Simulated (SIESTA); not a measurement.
System: PbSe, space group P1 (No. 1).

Starting cell:
```yaml
crystal:
  lattice:
    - [4.41489, 0.00000, 0.00000]
    - [-0.01031, 4.41488, 0.00000]
    - [-2.20229, -2.20744, 12.00080]
  atoms:
    - { symbol: Pb, position: [0.80684, 0.80730, 0.61844] }
    - { symbol: Pb, position: [0.18545, 0.19981, 0.38238] }
    - { symbol: Se, position: [0.28733, 0.32315, 0.62319] }
    - { symbol: Se, position: [0.68427, 0.69990, 0.37796] }
```

Calculation (SIESTA 5.4.2): DFT in numerical atomic orbitals with pseudopotentials, no spin polarisation; energies at scaled volumes of the given cell, shape and fractions fixed, counted from the fit's minimum, third-order Birch-Murnaghan fit. Level: PBEsol.

k mesh 6×6×3; occupations Fermi–Dirac; smearing width 0.05 eV; potentials PseudoDojo 0.4 standard, converted to PSML, two zetas on semicore shells; program settings basis DZP, mesh cutoff 500 Ry.

Describe the result: the energy and pressure against volume. The volume takes the values 54.97, 56.14, 57.31, 58.48, 59.65, 60.82, 61.99 Å³/atom.

A third-order Birch–Murnaghan fit gives V0 = 56.19 Å³/atom, B0 = 26.3 GPa and B′ = 5.0. The energy is 2.27 meV/atom at volume 54.97 Å³/atom and 40.34 meV/atom at 61.99 Å³/atom; the lowest computed point is at volume 56.14 Å³/atom (0.04 meV/atom). The pressure falls from 0.60 GPa at volume 54.97 Å³/atom to −2.02 GPa at 61.99 Å³/atom, and changes sign near 56.2 Å³/atom.

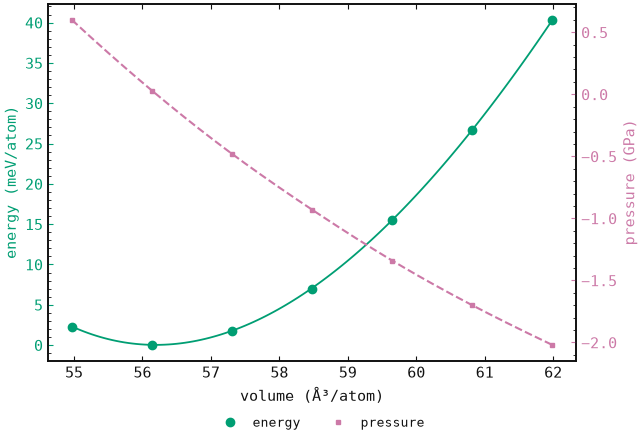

Note: mulliken charges mean little with such far-reaching orbitals; spin-orbit coupling left out, heavy elements; the atomic fractions, and in a volume scan the shape, are frozen while scaling, which makes layered, chain and framework solids too stiff.

Timing: a run of the PBEsol equation of state behind this (4 atoms in its input) needed 19 min on one thread of Intel Xeon at 2.5 GHz (Skylake/Cascade Lake). The host was shared, so the time is rough.
